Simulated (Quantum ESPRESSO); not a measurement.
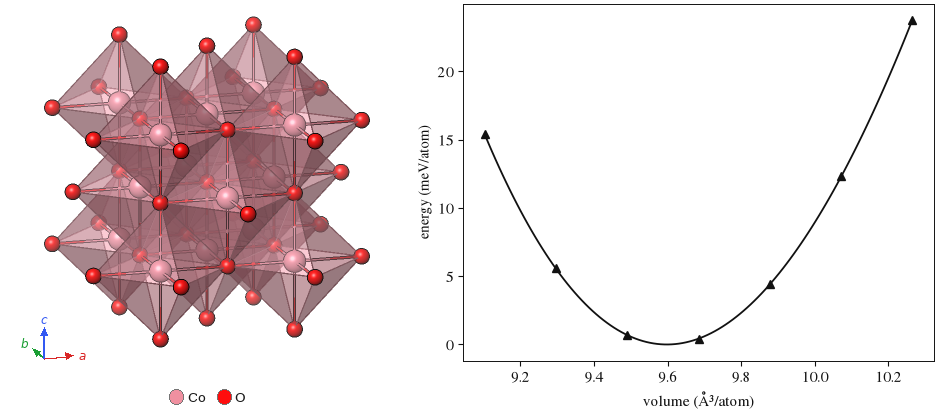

The plot gives the computed energy against volume for CoO, space group Fm-3m (No. 225). The conventional cell is drawn beside the plot.

Structure:
```
CELL_PARAMETERS angstrom
0.00000 2.13150 2.13150
2.13150 0.00000 2.13150
2.13150 2.13150 0.00000
ATOMIC_POSITIONS crystal
Co 0.00000 0.00000 0.00000
O 0.50000 0.50000 0.50000
```

Calculation (Quantum ESPRESSO 7.5): plane-wave DFT, collinear spins; energies at scaled volumes of the given cell, shape and fractions fixed, counted from the fit's minimum, third-order Birch-Murnaghan fit. Level: PBE, collinear spin.

k mesh 11×11×11; occupations Fermi–Dirac; smearing width 0.05 eV; potentials SSSP 1.3 efficiency PBE; wave cutoff 748.3 eV; density cutoff 5987 eV.

This calculation gives: equilibrium volume 9.60 Å³/atom and bulk modulus 180 GPa.

Now O is replaced by H on all its sites, which gives CoH in the same structure. The second calculation uses wave cutoff 816.342 eV and k mesh 12×12×12. How do these quantities change?

The equilibrium volume falls from 9.60 to 6.34 Å³/atom (−34 %) and the bulk modulus rises from 180 to 208 GPa (+16 %).

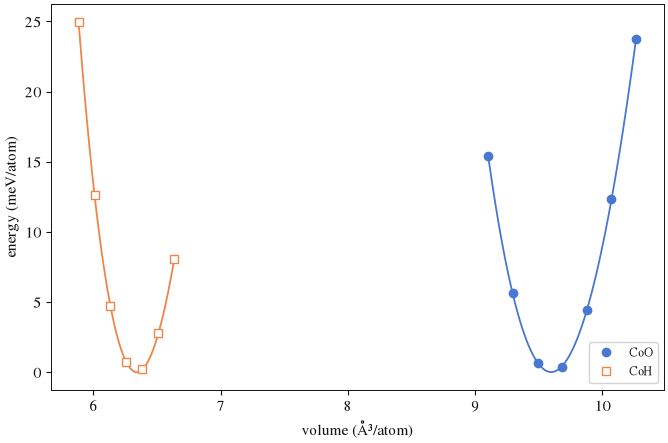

The two results together.

V0 and the bulk modulus come from third-order Birch–Murnaghan fits.

Time and hardware: of two timed runs behind this (PBE equation of state; inputs of 2 atoms), the shorter took 3.4 min of wall time and the longer 6.4 min, on one thread of Arm Neoverse V1 or Arm Neoverse V2. Launch command: `OMP_NUM_THREADS=1 pw.x -in pw.in > pw.out`. The hosts were shared, so the times are rough.
